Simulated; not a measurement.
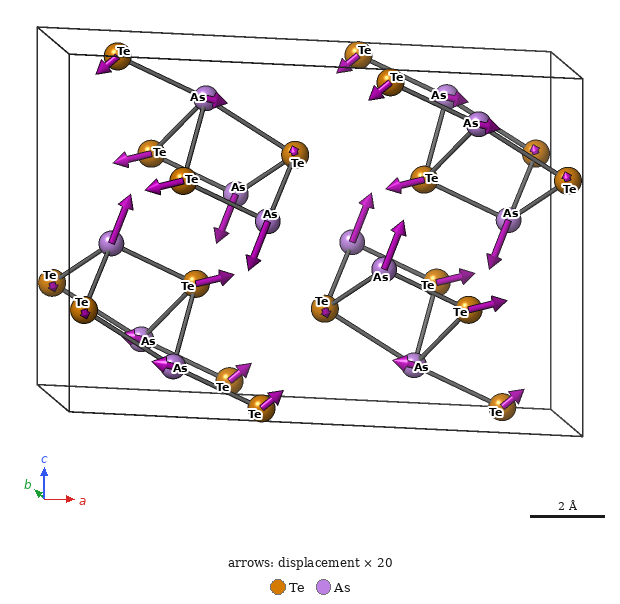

This is a relaxation of crystalline Te3As2 (set up in C2/m). The starting structure is drawn; purple arrows show the displacements (the part carried along by the change of the cell is left out), magnified 20 times.

Style: ball-and-stick. Shown: the conventional cell (2 times the calculation's cell), slightly off an axis. Lengths and directions refer to the drawn axes.

The run lets cell and atoms move.

All numbers below come from Kohn-Sham DFT of a periodic cell, PBEsol, built-in PAW.

Input file:
```yaml
crystal:
  lattice:
    - [7.17865, -2.00995, 0.0]
    - [7.17865, 2.00995, 0.0]
    - [-0.8811692412, 0.0, 9.859702925]
  atoms:
    - { symbol: Te, position: [0.6256, 0.6256, 0.9645] }
    - { symbol: Te, position: [0.3744, 0.3744, 0.0355] }
    - { symbol: Te, position: [0.2223, 0.2223, 0.661] }
    - { symbol: Te, position: [0.7777, 0.7777, 0.339] }
    - { symbol: Te, position: [0.9711, 0.9711, 0.7132] }
    - { symbol: Te, position: [0.0289, 0.0289, 0.2868] }
    - { symbol: As, position: [0.3867, 0.3867, 0.5594] }
    - { symbol: As, position: [0.6133, 0.6133, 0.4406] }
    - { symbol: As, position: [0.7974, 0.7974, 0.8592] }
    - { symbol: As, position: [0.2026, 0.2026, 0.1408] }
hamiltonian:
  xc: pbesol
  pseudopotentials: { kind: paw }
kpoints:
  mp_grid: { grid: [7, 7, 3] }
scf:
  occupations: { method: fermi_dirac, width: 0.05 }
output:
  forces: true
  stress: true
  eigenvalues: true
  write_density: true
  write_potential: true
  elf: true
  volumetric_format: npy
relax:
  f_tol: 0.01
  max_steps: 40
  cell: { stress_tol: 0.05 }
```

Command:
```bash
dft run input.yaml --threads 4 --pin off --max-ram 11264MiB --backend cpu --events-out ev --progress --plain --runs-dir out
```

### Describe the change and its energy.

After 6 accepted moves (7 points after the start) the energy has fallen by 48.4 meV per cell of the calculation. Largest force component: 0.16 eV/Å at the start, 0.009 eV/Å at the end. Pressure: −0.76 GPa at the start and 0.00 GPa at the end. At 1 point the geometry stayed and the basis and grid were re-selected for the new cell (energy shift of 1.5 meV per cell of the calculation at most each time). The largest moves relative to the cell, 0.073 Å, are those of As atoms. By element the largest moves are As 0.073 Å, Te 0.056 Å. Cell: a 14.357 → 14.144 Å (−1.5 %), b 4.020 → 4.025 Å (+0.1 %), c 9.899 → 9.729 Å (−1.7 %), β 95.1° → 96.1°. Volume −3.2 %. Among the contacts that change: As–Te 2.992 → 2.924 Å, As–Te 2.647 → 2.672 Å, As–Te 2.738 → 2.761 Å, As–Te 2.762 → 2.783 Å. The space group stays C2/m (No. 12). Cost: 79 s on 4 threads of Intel(R) Xeon(R) 6975P-C (Granite Rapids) (shared host), peak memory 1.5 GiB.
